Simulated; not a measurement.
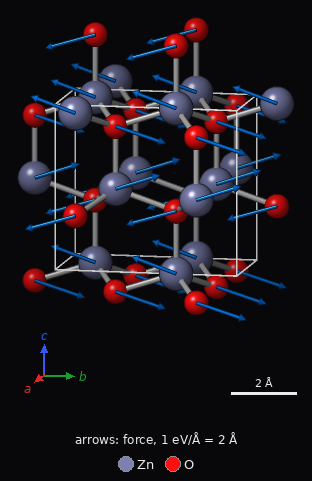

Starting geometry of a crystal of ZnO (set up in Cmc2_1) with the computed forces as blue arrows. Style: ball-and-stick. Shown: the cell of the calculation, slightly off an axis.

Case: film's bulk on the substrate's plane, third vector and atoms relaxed.

Computed with DFT LDA, scalar-relativistic, plane waves, PAW.

The input:
```yaml
crystal:
  lattice:
    - [3.0157754866, 0.0, 0.0]
    - [0.0, 5.7510320013, 0.0]
    - [0.0, 0.0, 5.1967199185]
  atoms:
    - { symbol: Zn, position: [0.0, 0.3333333333, 0.5009539677] }
    - { symbol: Zn, position: [0.5, 0.8333333333, 0.5009539677] }
    - { symbol: Zn, position: [0.5, 0.1666666667, 0.0009539677] }
    - { symbol: Zn, position: [0.0, 0.6666666667, 0.0009539677] }
    - { symbol: O, position: [0.0, 0.3333333333, 0.8793560323] }
    - { symbol: O, position: [0.5, 0.8333333333, 0.8793560323] }
    - { symbol: O, position: [0.5, 0.1666666667, 0.3793560323] }
    - { symbol: O, position: [0.0, 0.6666666667, 0.3793560323] }
basis:
  ecutwfc: 420
kpoints:
  mp_grid: { grid: [9, 5, 5] }
hamiltonian:
  xc: lda
scf:
  occupations: { method: gaussian, width: 0.02 }
output:
  forces: true
  stress: true
  eigenvalues: true
relax:
  adjacent_minimum: "off"
  f_tol: 0.01
  max_steps: 50
  cell: { fix: [a, b, gamma], stress_tol: 0.1 }
```

Launched with:
```bash
dft run input.yaml --threads 8 --pin off --max-ram 20480MiB --backend cpu --events-out ev --progress --plain --runs-dir out
```

Is this structure relaxed? If not, where do the atoms go?

It isn't relaxed: the largest force vector, on O atoms, is 0.84 eV/Å. The atoms end up moving mostly along the starting forces (cosine between the two patterns 0.97). The largest moves relative to the cell, 0.054 Å, are those of O5, O6, O7 and O8. O5 goes roughly along +b. Largest moves by element: O 0.054 Å, Zn 0.035 Å. The volume changes by −0.5 %, with a unchanged at 3.016 Å, b unchanged at 5.751 Å, c 5.197 → 5.172 Å (−0.5 %). Among the contacts that change: Zn1–O8 2.018 → 1.938 Å, Zn1–O7 1.895 → 1.944 Å, Zn1–O5 1.966 → 1.946 Å. Among the angles between lasting bonds that change: O8–Zn2–O8 105.4° → 101.7°, Zn2–O8–Zn2 105.4° → 101.7°. The space group stays Cmc2_1 (No. 36). Over 4 accepted moves (6 points after the start) the energy falls by 18.6 meV per atom. Largest force component: 0.8 eV/Å at the start, 0.0005 eV/Å at the end. The pressure goes from 1.76 to 0.85 GPa. The SCF was repeated twice at an unchanged geometry on a basis and grid sized afresh for the cell, which shifted the energy by 0.3 meV per atom at most.

Run time: the LDA cell relaxation behind this (8 atoms in its input) needed 18 s of wall time on 8 threads of Arm Neoverse V1, with a peak memory of 0.56 GiB. The host was shared, so the time is rough. The program was a development build.
